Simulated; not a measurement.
**Geometry relaxation, with input and output: BaTiO3 (part 2 of 2)**

Continued. System: BaTiO3 (R3m, 5 atoms in the cell). Method: DFT PBEsol, scalar-relativistic, plane waves, PAW, no spin polarisation; cutoff 420 eV, 9×9×9 k-mesh, Gaussian smearing of 0.02 eV. The structure derives from an entry of the Crystallography Open Database.

Geometry of the input (Å; fractional positions):
```
2.8632  1.6531  2.3565
-2.8632  1.6531  2.3565
0.0000  -3.3061  2.3565
Ba -0.0054  -0.0054  -0.0054
Ti 0.4804  0.4804  0.4804
O  0.5112  0.5112  0.0218
O  0.0218  0.5112  0.5112
O  0.5112  0.0218  0.5112
```

Log, continued
```
SCF iter   1: F=—  HF=-10027.484012 eV  |F-HF|=—  |Δ(HF+E_count)|=         —  Δρ=3.64e-4  dr2=1.26e-5  ethr=5.38e-8  ⟨swp⟩=3.1  Hψ=17314  notcnv=0
preconditioner: auto → Resta (q_TF=auto, 2.525 Å⁻¹)  ε∞=5.7  [insulator: Δε(μ)=2.370 eV  Ē_g=12.152 eV  σ=0.020 eV  W_gap=1.00  n_scr=18 (ndim 8)  ℏωp=26.3 eV  f_vac=0.000  D(μ)=0.00/eV (n_scr^D=0)  ε∞_Penn≈5.7]
SCF iter   2: F=—  HF=-10027.483739 eV  |F-HF|=—  |Δ(HF+E_count)|=   2.73e-4  Δρ=1.74e-4  dr2=2.46e-6  ethr=3.15e-8  ⟨swp⟩=2.0  Hψ=3485  notcnv=0
SCF iter   3: F=—  HF=-10027.483743 eV  |F-HF|=—  |Δ(HF+E_count)|=   3.85e-6  Δρ=3.64e-5  dr2=1.22e-7  ethr=6.15e-9  ⟨swp⟩=2.4  Hψ=3697  notcnv=0
SCF iter   4: F=—  HF=-10027.483743 eV  |F-HF|=—  |Δ(HF+E_count)|=   1.98e-7  Δρ=1.91e-6  dr2=2.27e-9  ethr=3.04e-10  ⟨swp⟩=2.0  Hψ=3235  notcnv=0
SCF iter   5: F=—  HF=-10027.483743 eV  |F-HF|=—  |Δ(HF+E_count)|=  1.55e-10  Δρ=5.60e-7  dr2=3.27e-10  ethr=5.68e-12  ⟨swp⟩=2.7  Hψ=3609  notcnv=0
SCF iter   6: F=-10027.483743 eV  HF=-10027.483743 eV  |F-HF|=3.64e-12  |Δ(HF+E_count)|=  2.55e-11  Δρ=8.51e-8  dr2=5.67e-12  ethr=1.00e-12  ⟨swp⟩=5.3  Hψ=7799  notcnv=0
SCF 8 converged in 6 iterations: F = -10027.483743 eV  dr2 = 5.67e-12
relax step   8: F+E_penalty+E_count = -10027.48374294 eV  Δ(F+E_penalty+E_count) = +9.182e-3 eV  max|allowed force component| = 1.660e-3 eV/Å  Δτ_max = 0.0000 Å  P = -0.282 GPa  Ω = 63.617 Å³  stress off target by 3.02e-1 GPa  SCF on the basis re-selected at this cell (its energy is not comparable with the rows above)  (6 SCF iters)
basis re-selected at this cell: Δ(F+E_penalty+E_count) = +9.182e-3 eV, ΔP = -0.273 GPa vs the last step (what re-selecting the basis moved, of the pressure what is left beyond the Pulay correction that the steps carried, after the strain that the cell walked since its last selection, with what the two solves' SCF thresholds leave and, on support functions, any second-order correction that the steps lacked; it is no measure of the basis error at this ecutwfc). The dense FFT grid was sized anew with the basis: this SCF ran on 27×27×27 points, the steps before it on 30×30×30, so part of this shift can come from that change (see relax.cell in the input reference). This SCF's stress stands 3.02e-1 GPa from its target on what of the cell is left free (relax.cell.stress_tol is 5.00e-2 GPa) and its largest allowed force component is 1.66e-3 eV/Å (relax.f_tol is 5.00e-3 eV/Å): not within both, so this SCF does not close the relaxation
Crystal: 5 atoms, lattice volume = 63.467 Å³
iter 1 solved again at ethr=3.96e-7 eV; its pass at ethr=3.10e-3 eV (dr2=1.58e-4 eV) is discarded
SCF iter   1: F=—  HF=-10027.484749 eV  |F-HF|=—  |Δ(HF+E_count)|=         —  Δρ=5.17e-4  dr2=1.74e-4  ethr=3.96e-7  ⟨swp⟩=2.2  Hψ=10947  notcnv=0
preconditioner: auto → Resta (q_TF=auto, 2.526 Å⁻¹)  ε∞=5.7  [insulator: Δε(μ)=2.362 eV  Ē_g=12.164 eV  σ=0.020 eV  W_gap=1.00  n_scr=18 (ndim 8)  ℏωp=26.4 eV  f_vac=0.000  D(μ)=0.00/eV (n_scr^D=0)  ε∞_Penn≈5.7]
SCF iter   2: F=—  HF=-10027.484441 eV  |F-HF|=—  |Δ(HF+E_count)|=   3.08e-4  Δρ=2.55e-4  dr2=4.78e-5  ethr=3.96e-7  ⟨swp⟩=1.1  Hψ=2135  notcnv=0
SCF iter   3: F=—  HF=-10027.484432 eV  |F-HF|=—  |Δ(HF+E_count)|=   9.50e-6  Δρ=4.82e-5  dr2=1.39e-6  ethr=1.19e-7  ⟨swp⟩=2.1  Hψ=3585  notcnv=0
iter 4 did not close the SCF: its close was put off for the readings that it lacked (scf_convergence_deferred on its scf_iter line)
SCF iter   4: F=-10027.484432 eV  HF=-10027.484432 eV  |F-HF|=1.73e-8  |Δ(HF+E_count)|=   2.22e-7  Δρ=9.11e-6  dr2=5.20e-8  ethr=3.49e-9  ⟨swp⟩=2.5  Hψ=3736  notcnv=0
iter 5 did not close the SCF: its close was put off for the readings that it lacked (scf_convergence_deferred on its scf_iter line)
SCF iter   5: F=-10027.484432 eV  HF=-10027.484432 eV  |F-HF|=4.60e-10  |Δ(HF+E_count)|=   1.12e-9  Δρ=2.35e-6  dr2=2.45e-9  ethr=1.30e-10  ⟨swp⟩=2.3  Hψ=3228  notcnv=0
SCF iter   6: F=-10027.484432 eV  HF=-10027.484432 eV  |F-HF|=2.36e-11  |Δ(HF+E_count)|=  7.46e-11  Δρ=3.83e-7  dr2=1.00e-10  ethr=6.11e-12  ⟨swp⟩=2.1  Hψ=6663  notcnv=0
SCF 9 converged in 6 iterations: F = -10027.484432 eV  dr2 = 1.00e-10
relax step   9: F+E_penalty+E_count = -10027.48443172 eV  Δ(F+E_penalty+E_count) = -6.888e-4 eV  max|allowed force component| = 1.053e-3 eV/Å  Δτ_max = 0.0026 Å  P = +0.010 GPa  Ω = 63.467 Å³  energy of the carried Pulay correction = +5.534e-4 eV  (6 SCF iters, dr2 threshold 2.27e-7 eV, accepted)
iter 1 solved again at ethr=1.77e-8 eV; its pass at ethr=3.10e-3 eV (dr2=7.09e-6 eV) is discarded
SCF iter   1: F=—  HF=-10027.484158 eV  |F-HF|=—  |Δ(HF+E_count)|=         —  Δρ=2.13e-5  dr2=5.39e-8  ethr=1.77e-8  ⟨swp⟩=3.6  Hψ=17349  notcnv=0
preconditioner: auto → Resta (q_TF=auto, 2.526 Å⁻¹)  ε∞=5.7  [insulator: Δε(μ)=2.355 eV  Ē_g=12.157 eV  σ=0.020 eV  W_gap=1.00  n_scr=18 (ndim 8)  ℏωp=26.4 eV  f_vac=0.000  D(μ)=0.00/eV (n_scr^D=0)  ε∞_Penn≈5.7]
SCF iter   2: F=—  HF=-10027.483875 eV  |F-HF|=—  |Δ(HF+E_count)|=   2.84e-4  Δρ=1.15e-5  dr2=1.67e-8  ethr=1.35e-10  ⟨swp⟩=3.0  Hψ=4398  notcnv=0
SCF iter   3: F=—  HF=-10027.483875 eV  |F-HF|=—  |Δ(HF+E_count)|=   1.11e-8  Δρ=4.92e-6  dr2=3.26e-9  ethr=4.18e-11  ⟨swp⟩=2.2  Hψ=3266  notcnv=0
SCF iter   4: F=—  HF=-10027.483875 eV  |F-HF|=—  |Δ(HF+E_count)|=   3.27e-9  Δρ=1.14e-6  dr2=3.96e-10  ethr=8.14e-12  ⟨swp⟩=2.4  Hψ=3574  notcnv=0
SCF iter   5: F=—  HF=-10027.483875 eV  |F-HF|=—  |Δ(HF+E_count)|=  5.09e-11  Δρ=3.04e-7  dr2=5.35e-11  ethr=1.00e-12  ⟨swp⟩=2.2  Hψ=3494  notcnv=0
SCF iter   6: F=-10027.483875 eV  HF=-10027.483875 eV  |F-HF|=9.09e-12  |Δ(HF+E_count)|=  1.82e-12  Δρ=1.49e-7  dr2=9.76e-12  ethr=1.00e-12  ⟨swp⟩=4.1  Hψ=6245  notcnv=0
SCF 10 converged in 6 iterations: F = -10027.483875 eV  dr2 = 9.76e-12
relax step  10: F+E_penalty+E_count = -10027.48387471 eV  Δ(F+E_penalty+E_count) = +5.570e-4 eV  max|allowed force component| = 1.054e-3 eV/Å  Δτ_max = 0.0000 Å  P = +0.001 GPa  Ω = 63.467 Å³  stress off target by 4.26e-3 GPa  SCF on the basis re-selected at this cell (its energy is not comparable with the rows above)  (6 SCF iters)
```

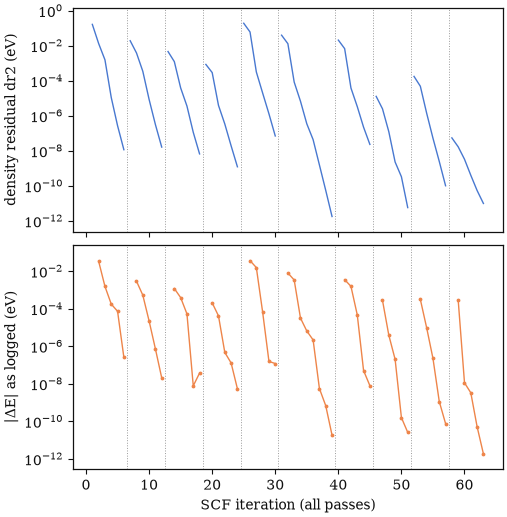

Convergence of the self-consistent field: density residual dr2 and size of the energy change against the SCF iteration. The dotted lines part the SCF passes of the relaxation: geometry steps, rejected trials and re-solves on a re-selected basis. The 10 passes take 6 to 9 iterations each, 63 in all.

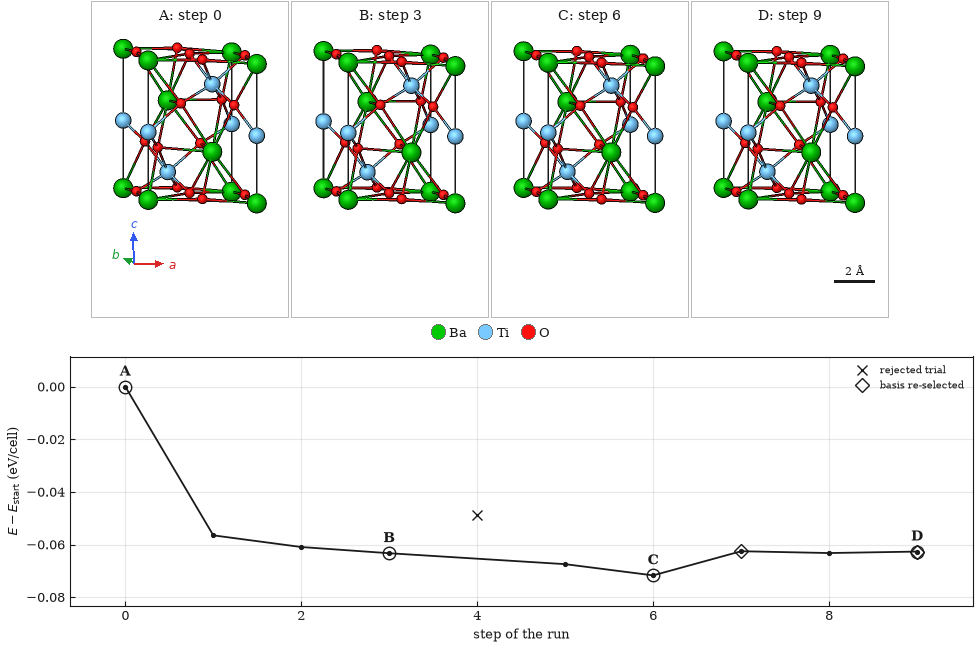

Frames of the relaxation (ball-and-stick view of the cell 3 times as large as that of the calculation, set on its symmetry axes, seen slightly off an axis) above the curves, on which the letters mark them (the first geometry is step 0 here and step 1 in the log).

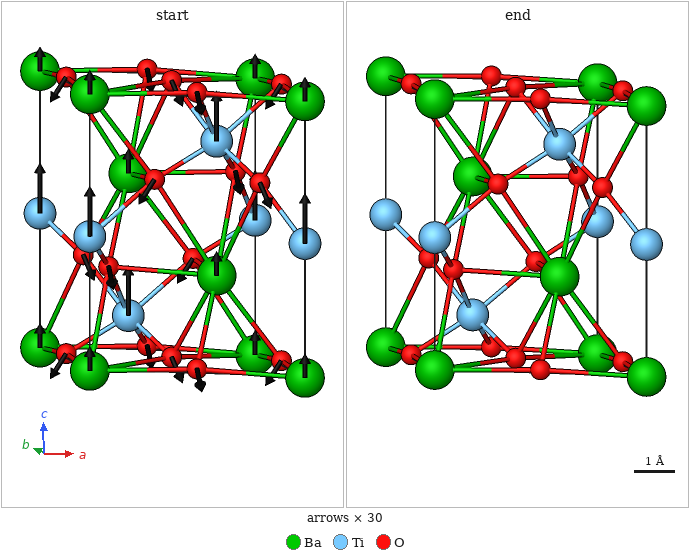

Before (left) and after (right) the relaxation, at one scale (ball-and-stick view of the cell 3 times as large as that of the calculation, set on its symmetry axes, seen slightly off an axis). The black arrows give the displacements (without the part carried along by the change of the cell), magnified 30 times. The largest move relative to the cell is that of Ti2, 0.043 Å. Largest moves by element: Ti 0.043 Å, O 0.026 Å, Ba 0.021 Å. The drawn cell changes as follows: a = b 5.726 → 5.635 Å (−1.6 %), c 7.070 → 6.925 Å (−2.0 %); the volume changes by −5.2 %. Distances before and after: Ti2–O3 2.207 → 2.116 Å, Ba1–O3 2.977 → 2.892 Å. Among the angles that change: O3–Ti2–O3 169.9° → 172.5°, Ti2–O3–Ti2 169.9° → 172.5°, Ba1–O3–Ti2 82.8° → 84.9°. The space group stays R3m (No. 160). Over 7 geometry steps the energy falls by 63.2 meV per cell of the calculation. The largest force component goes from 0.078 to 0.0011 eV/Å. Pressure: −5.82 GPa at the start and 0.00 GPa at the end. The line search rejected the trial step at point 4 (counted from 0) and went back. The basis was re-selected once at an unchanged geometry, which shifts the energy a little without any move. The energy change given includes the shifts at the re-selections in mid-walk, which come without any move. A last SCF at the same geometry on a re-selected plane-wave basis shifts the energy by +0.6 meV per cell of the calculation. (Atoms are counted from 1 in the order of the input.)

```
basis re-selected at this cell: Δ(F+E_penalty+E_count) = +5.570e-4 eV, ΔP = -0.009 GPa vs the last step (what re-selecting the basis moved, of the pressure what is left beyond the Pulay correction that the steps carried, after the strain that the cell walked since its last selection, with what the two solves' SCF thresholds leave and, on support functions, any second-order correction that the steps lacked; it is no measure of the basis error at this ecutwfc). This SCF's stress stands 4.26e-3 GPa from its target on what of the cell is left free (relax.cell.stress_tol is 5.00e-2 GPa) and its largest allowed force component is 1.05e-3 eV/Å (relax.f_tol is 5.00e-3 eV/Å): within both
SCF converged after 6 iterations
Free energy (F): -10027.483875 eV
Harris-Foulkes:  -10027.483875 eV  (|F-HF|=9.09e-12)
Internal energy: -10027.483875 eV  (E = F + TS)
E sigma→0 (E₀):  -10027.483875 eV
Fermi energy:    11.396868 eV
--- Per-component energies (eV) ---
  E_band       = -137.154686
  E_kinetic    = 969.335027
  E_local      = -2095.934844  (includes V_loc(G=0)·N_el)
  E_nonlocal   = 207.309646
  E_hartree    = 817.900813
  E_xc         = -486.573273
  E_vxc        = -543.521761  (∫ρ·V_xc dr)
  E_paw        = -6617.151713  (= ΣΔE_a)
  E_vpaw       = -310.151673  (= ΣTr[D̂ρ^β])
  E_aug_tail   = 0.007329  (compensation charges beyond the density's cutoff)
  E_ewald      = -2822.773540
  E_core_change = 0.396681  (= ΣΔE_core)
  E_smearing   = -0.000000  (= −TS)
  E_closure    = 0.000000  (closes the sum)
  Σ components = -10027.483875   (vs F -10027.483875, Δ=0.00e0)
--- Forces (eV/Å), atoms counted from 1 ---
  atom   1  Ba    -0.00000000    -0.00000000     0.00056065
  atom   2  Ti    -0.00000000    -0.00000000     0.00068294
  atom   3  O     -0.00000000     0.00105400    -0.00041373
  atom   4  O     -0.00091279    -0.00052700    -0.00041373
  atom   5  O      0.00091279    -0.00052700    -0.00041373
  max |Σ_I F_I| component: 2.39e-6 eV/Å
--- Stress (GPa, compression-positive) ---
        0.003119      -0.000000      -0.000000
       -0.000000       0.003119       0.000000
       -0.000000       0.000000      -0.004257
  P = ⅓ Tr σ = 0.0007 GPa (0.007 kbar)
--- Band table (eV; the first three rows and the last of 85) ---
  k-point 0: bands = ["-45.6915", "-22.0754", "-22.0754", "-22.0674", "-14.2852", "-6.4753", "-5.7982", "-5.7982", "0.5182", "0.5182", "0.5188", "8.0519", "8.0519", "8.0535", "8.9282", "8.9282", "9.1324", "9.8178", "9.9458", "9.9458", "12.5743", "12.5743", "12.7241", "14.8175", "14.8175"]
  k-point 1: bands = ["-45.6914", "-22.0808", "-22.0751", "-22.0685", "-14.2701", "-6.4830", "-5.7940", "-5.7904", "0.5379", "0.5390", "0.5718", "7.8312", "8.0139", "8.0222", "8.7866", "8.8023", "9.0490", "9.5838", "9.8823", "9.9164", "12.6013", "12.7824", "12.8224", "14.8163", "15.1444"]
  k-point 2: bands = ["-45.6911", "-22.0970", "-22.0744", "-22.0685", "-14.2315", "-6.5387", "-5.7834", "-5.7274", "0.5890", "0.5920", "0.7058", "7.3008", "7.8868", "7.9040", "8.5307", "8.5590", "8.8307", "9.1628", "9.7096", "9.7345", "12.6546", "13.2026", "13.2715", "14.8123", "15.7617"]
  k-point 84: bands = ["-45.6887", "-22.1240", "-22.1239", "-22.1156", "-14.0046", "-5.6230", "-5.5751", "-5.5667", "-0.2079", "-0.2077", "-0.1254", "5.9112", "6.5952", "6.6029", "7.8017", "7.9231", "7.9658", "10.1608", "10.1612", "10.2087", "14.6155", "14.7444", "14.7449", "17.0147", "17.0796"]
--- Relaxed structure (8 steps of the walk, 7 accepted, 2 SCFs on fresh bases) ---
  F+E_penalty+E_count = -10027.48387471 eV   max|allowed force component| = 1.054e-3 eV/Å   (the final SCF, on the basis selected at the relaxed cell)
  cell:  # Å, volume = 63.4673 Å³
    - [2.817253401858432, 1.6265420099220282, 2.3083812800021506]
    - [-2.817253401858432, 1.6265420099220282, 2.3083812800021506]
    - [-1.121701573756363e-18, -3.253084019893036, 2.3083812799676386]
  atoms:
    - { symbol: Ba, position: [-0.002361584234968977, -0.0023615842349689778, -0.002361584234968978] }
    - { symbol: Ti, position: [0.48660115087429245, 0.48660115087429245, 0.48660115087429234] }
    - { symbol: O, position: [0.5095522772614208, 0.5095522772614208, 0.015855878937835077] }
    - { symbol: O, position: [0.01585587893783491, 0.5095522772614207, 0.5095522772614207] }
    - { symbol: O, position: [0.5095522772614207, 0.01585587893783491, 0.5095522772614207] }
```

Trajectory as extended XYZ (Å, eV, eV/Å), 10 frames, from step=1 to step=10
```
5
Lattice="2.8632 1.6531 2.3565 -2.8632 1.6531 2.3565 0.0000 -3.3061 2.3565" Properties=species:S:1:pos:R:3:forces:R:3 step=1 energy=-10027.42121 pressure_GPa=-5.82
Ba    0.0000    0.0000   -0.0382    0.0000   0.0000  -0.0271
Ti    0.0000    0.0000    3.3959    0.0000   0.0000  -0.0783
O     0.0000    1.6179    2.4608    0.0000  -0.0683   0.0351
O    -1.4011   -0.8089    2.4608    0.0591   0.0341   0.0351
O     1.4011   -0.8089    2.4608   -0.0591   0.0341   0.0351
5
Lattice="2.8131 1.6241 2.3199 -2.8131 1.6241 2.3199 0.0000 -3.2482 2.3199" Properties=species:S:1:pos:R:3:forces:R:3 step=2 energy=-10027.47771 pressure_GPa=1.51
Ba    0.0000    0.0000   -0.0283    0.0000   0.0000  -0.0512
Ti    0.0000    0.0000    3.3387    0.0000   0.0000   0.5021
O     0.0000    1.6097    2.4209    0.0000  -0.0235  -0.1503
O    -1.3940   -0.8048    2.4209    0.0203   0.0117  -0.1503
O     1.3940   -0.8048    2.4209   -0.0203   0.0117  -0.1503
5
Lattice="2.8249 1.6310 2.3200 -2.8249 1.6310 2.3200 0.0000 -3.2620 2.3200" Properties=species:S:1:pos:R:3:forces:R:3 step=3 energy=-10027.48214 pressure_GPa=0.31
Ba    0.0000    0.0000   -0.0505    0.0000   0.0000   0.1412
Ti    0.0000    0.0000    3.3567    0.0000   0.0000   0.2122
O     0.0000    1.6033    2.4224    0.0000   0.1136  -0.1178
O    -1.3885   -0.8016    2.4224   -0.0984  -0.0568  -0.1178
O     1.3885   -0.8016    2.4224    0.0984  -0.0568  -0.1178
5
Lattice="2.8257 1.6314 2.3202 -2.8257 1.6314 2.3202 0.0000 -3.2629 2.3202" Properties=species:S:1:pos:R:3:forces:R:3 step=4 energy=-10027.48451 pressure_GPa=-0.01
Ba    0.0000    0.0000   -0.0360    0.0000   0.0000   0.0378
Ti    0.0000    0.0000    3.3548    0.0000   0.0000   0.2403
O     0.0000    1.6053    2.4186    0.0000   0.0757  -0.0927
O    -1.3902   -0.8026    2.4186   -0.0656  -0.0379  -0.0927
O     1.3902   -0.8026    2.4186    0.0656  -0.0379  -0.0927
5
Lattice="2.8011 1.6172 2.3109 -2.8011 1.6172 2.3109 0.0000 -3.2344 2.3109" Properties=species:S:1:pos:R:3:forces:R:3 step=5 energy=-10027.47014 pressure_GPa=-0.33 accepted=F
Ba    0.0000    0.0000    0.0189    0.0000   0.0000   0.0174
Ti    0.0000    0.0000    3.4787    0.0000   0.0000  -0.0740
O     0.0000    1.6152    2.3448    0.0000  -0.0231   0.0189
O    -1.3988   -0.8076    2.3448    0.0200   0.0115   0.0189
O     1.3988   -0.8076    2.3448   -0.0200   0.0115   0.0189
5
Lattice="2.8124 1.6237 2.3045 -2.8124 1.6237 2.3045 0.0000 -3.2475 2.3045" Properties=species:S:1:pos:R:3:forces:R:3 step=6 energy=-10027.48866 pressure_GPa=-0.07
Ba    0.0000    0.0000   -0.0063    0.0000   0.0000   0.0264
Ti    0.0000    0.0000    3.4006    0.0000   0.0000  -0.1861
O     0.0000    1.6090    2.3695    0.0000  -0.0459   0.0532
O    -1.3935   -0.8045    2.3695    0.0397   0.0229   0.0532
O     1.3935   -0.8045    2.3695   -0.0397   0.0229   0.0532
5
Lattice="2.8192 1.6277 2.3107 -2.8192 1.6277 2.3107 0.0000 -3.2553 2.3107" Properties=species:S:1:pos:R:3:forces:R:3 step=7 energy=-10027.49293 pressure_GPa=-0.01
Ba    0.0000    0.0000   -0.0176    0.0000   0.0000   0.0005
Ti    0.0000    0.0000    3.3705    0.0000   0.0000   0.0016
O     0.0000    1.6065    2.3927    0.0000   0.0000  -0.0007
O    -1.3912   -0.8032    2.3927    0.0000   0.0000  -0.0007
O     1.3912   -0.8032    2.3927    0.0000   0.0000  -0.0007
5
Lattice="2.8192 1.6277 2.3107 -2.8192 1.6277 2.3107 0.0000 -3.2553 2.3107" Properties=species:S:1:pos:R:3:forces:R:3 step=8 energy=-10027.48374 pressure_GPa=-0.28
Ba    0.0000    0.0000   -0.0176    0.0000   0.0000   0.0004
Ti    0.0000    0.0000    3.3705    0.0000   0.0000   0.0017
O     0.0000    1.6065    2.3927    0.0000   0.0001  -0.0007
O    -1.3912   -0.8032    2.3927   -0.0001   0.0000  -0.0007
O     1.3912   -0.8032    2.3927    0.0001   0.0000  -0.0007
5
Lattice="2.8173 1.6265 2.3084 -2.8173 1.6265 2.3084 0.0000 -3.2531 2.3084" Properties=species:S:1:pos:R:3:forces:R:3 step=9 energy=-10027.48443 pressure_GPa=0.01
Ba    0.0000    0.0000   -0.0164    0.0000   0.0000   0.0006
Ti    0.0000    0.0000    3.3698    0.0000   0.0000   0.0007
O     0.0000    1.6060    2.3891    0.0000   0.0011  -0.0004
O    -1.3909   -0.8030    2.3891   -0.0009  -0.0005  -0.0004
O     1.3909   -0.8030    2.3891    0.0009  -0.0005  -0.0004
5
Lattice="2.8173 1.6265 2.3084 -2.8173 1.6265 2.3084 0.0000 -3.2531 2.3084" Properties=species:S:1:pos:R:3:forces:R:3 step=10 energy=-10027.48387 pressure_GPa=0.00
Ba    0.0000    0.0000   -0.0164    0.0000   0.0000   0.0006
Ti    0.0000    0.0000    3.3698    0.0000   0.0000   0.0007
O     0.0000    1.6060    2.3891    0.0000   0.0011  -0.0004
O    -1.3909   -0.8030    2.3891   -0.0009  -0.0005  -0.0004
O     1.3909   -0.8030    2.3891    0.0009  -0.0005  -0.0004
```

The PBEsol cell relaxation behind this (5 atoms in its input) took 2.6 min of wall time on 2 threads of Arm Neoverse N1, with a peak memory of 0.5 GiB. Command: `dft run input.yaml --threads 2 --pin off --max-ram 5120MiB --backend cpu --events-out ev --progress --plain --runs-dir out`. The host was shared, so the time is rough. The program was a development build.
